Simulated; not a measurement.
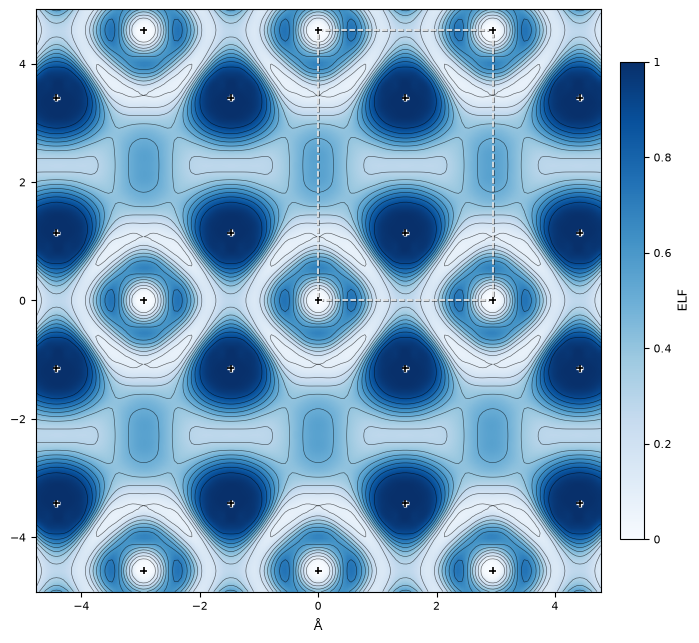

The electron localisation function on a plane through atoms (crosses mark nuclei in the plane).

All numbers below come from Kohn-Sham DFT of a periodic cell, HSE06 form with a typed share of exact exchange, built-in PAW.

Candidates:
A. TiH, a = 2.95 Å, b = 2.95 Å, c = 4.57 Å, α = 90.00°, β = 90.00°, γ = 90.00°. Space group P4₂/mmc; a structure from a database of computed crystals, not necessarily the ambient phase; computed pressure about −5 GPa in this cell.
B. KBr, a = 6.60 Å, b = 6.60 Å, c = 6.60 Å, α = 90.00°, β = 90.00°, γ = 90.00°. Space group Fm-3m.
C. Si, a = 5.44 Å, b = 5.44 Å, c = 5.44 Å, α = 90.00°, β = 90.00°, γ = 90.00°. Space group Fd-3m; a structure from a database of computed crystals, not necessarily the ambient phase.

### Which candidate gave the map?

Candidate A: TiH on the (010) plane of the conventional cell, which holds Ti and H. Ti–H (1.86 Å): the ELF climbs to about 1 towards the hydrogen.

Cost: 3 timed runs behind this (inputs of 2 to 4 atoms) took 2.3 to 14 s of wall time each, on 2 threads of Arm Neoverse V1 or Intel Xeon 6975P-C (Granite Rapids). The hosts were shared with other jobs. The program was a development build.
